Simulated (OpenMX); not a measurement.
# Ir: 7 runs along one coordinate

System: Ir (Fm-3m, 1 atom in the cell).
Method: Kohn-Sham DFT of a periodic cell, PBE, OpenMX 2013 PBE set, no spin polarisation (OpenMX 3.8.5).

The 7 runs differ only in the geometry, by an even scaling of the cell at fixed fractional positions. The structure derives from an entry of the Crystallography Open Database.

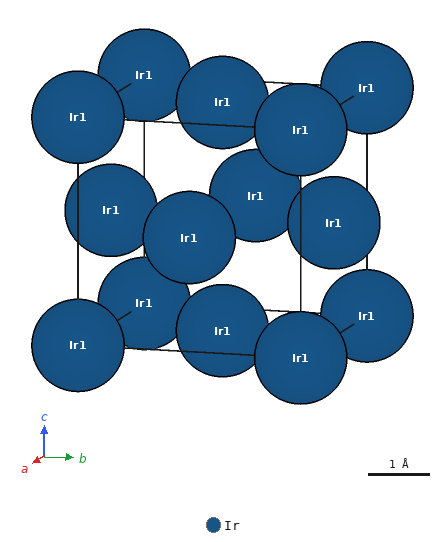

Figure 1. The structure of run 4 (spheres-only view of the cell 4 times as large as that of the calculation, set on its symmetry axes, seen slightly off an axis; atoms are numbered from 1 in the order of the input). An atom can appear more than once, as a periodic image.

### Input of run 4
```
System.CurrrentDirectory             ./
System.Name                          Ir
DATA.PATH                            ./DFT_DATA13
level.of.stdout                      1
level.of.fileout                     0
Species.Number                       1
<Definition.of.Atomic.Species
  Ir  Ir7.0-s3p2d2f1         Ir_PBE13
Definition.of.Atomic.Species>

Atoms.Number                         1
Atoms.SpeciesAndCoordinates.Unit     FRAC
<Atoms.SpeciesAndCoordinates
    1  Ir    0.0000000000    0.0000000000    0.0000000000   7.500  7.500
Atoms.SpeciesAndCoordinates>

Atoms.UnitVectors.Unit               Ang
<Atoms.UnitVectors
     0.0000000000    1.9156000000    1.9156000000
     1.9156000000    0.0000000000    1.9156000000
     1.9156000000    1.9156000000    0.0000000000
Atoms.UnitVectors>

scf.XcType                           GGA-PBE
scf.SpinPolarization                 off
scf.ElectronicTemperature            580.226
scf.energycutoff                     400.0
scf.maxIter                          100
scf.EigenvalueSolver                 band
scf.Kgrid                            13 13 13
scf.Mixing.Type                      rmm-diisk
scf.Init.Mixing.Weight               0.05
scf.Min.Mixing.Weight                0.001
scf.Max.Mixing.Weight                0.3
scf.Mixing.History                   25
scf.Mixing.StartPulay                8
scf.criterion                        1.0e-8
MD.Type                              nomd
```

Command:
```bash
openmx Ir.dat -nt 1 > Ir.std
```

Lattice vectors (Å) and fractional positions of run 4:
```
   0.000000    1.915600    1.915600
   1.915600    0.000000    1.915600
   1.915600    1.915600    0.000000
Ir  0.000000  0.000000  0.000000
```

Run 2 has the same physical settings and fractional positions; its lattice vectors (Å) are:
```
   0.000000    1.889710    1.889710
   1.889710    0.000000    1.889710
   1.889710    1.889710    0.000000
```

### Results, with one run withheld

| run | volume per atom (Å³) | free energy per atom, from the lowest run given (meV) |
| --- | --- | --- |
| 1 | 13.215 | 178.75 |
| 2 | 13.496 | ? |
| 3 | 13.778 | 58.48 |
| 4 | 14.059 | 24.16 |
| 5 | 14.340 | 5.17 |
| 6 | 14.621 | 0.00 |
| 7 | 14.902 | 6.73 |

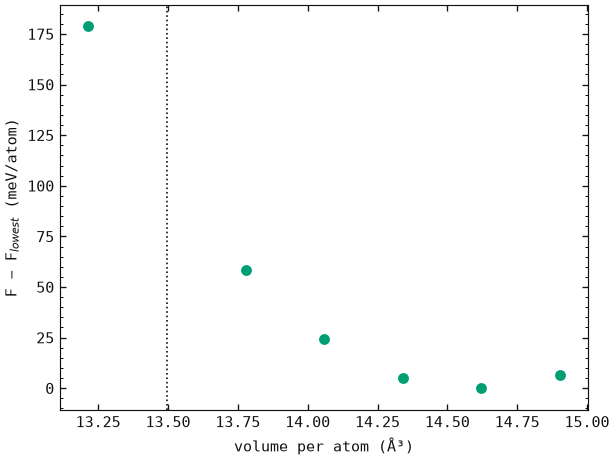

Figure 2. Free energy per atom of the runs given; the dotted line marks run 2.

Fit the runs given and predict run 2.

A cubic polynomial in V^(−2/3) (the Birch–Murnaghan form), fitted to the 6 runs given, misses them by at most 0.15 meV per atom. With x = V^(−2/3) − 0.17106 Å⁻², it reads F = 17.746 + 9847.7 x + 1.3547e+06 x² + 8.2509e+05 x³ (meV per atom). At run 2 it gives 109.40 meV per atom, and the run itself gives 109.06. The fit has its minimum at 14.599 Å³ per atom, where V d²F/dV² gives 368 GPa: the bulk modulus at this level, since symmetry fixes the shape and the positions.

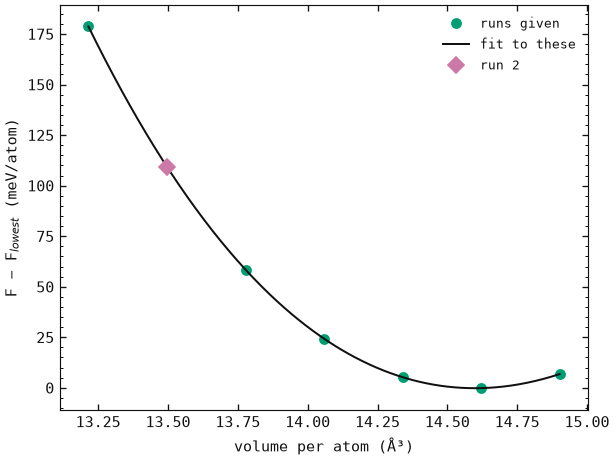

Figure 3. The fit and the withheld run.

### Some lines of the output (run 2)
```
[...]
  Cell_Volume =     91.077734883772 (Bohr^3)
        Total energy (Hartree) at MD = 1
   kloop=0
   kloop=1
   kloop=1098
```

Notes: Spin–orbit coupling is left out, which matters for Ir. With a small basis of atomic orbitals these values can differ much from converged plane-wave results.

Timing: 7 timed runs behind this (PBE single point) needed 3.6 to 4.8 min of wall time each (median 3.9 min), on one thread of Intel Xeon Platinum 8488C (Sapphire Rapids). The hosts were shared, so the times are rough.
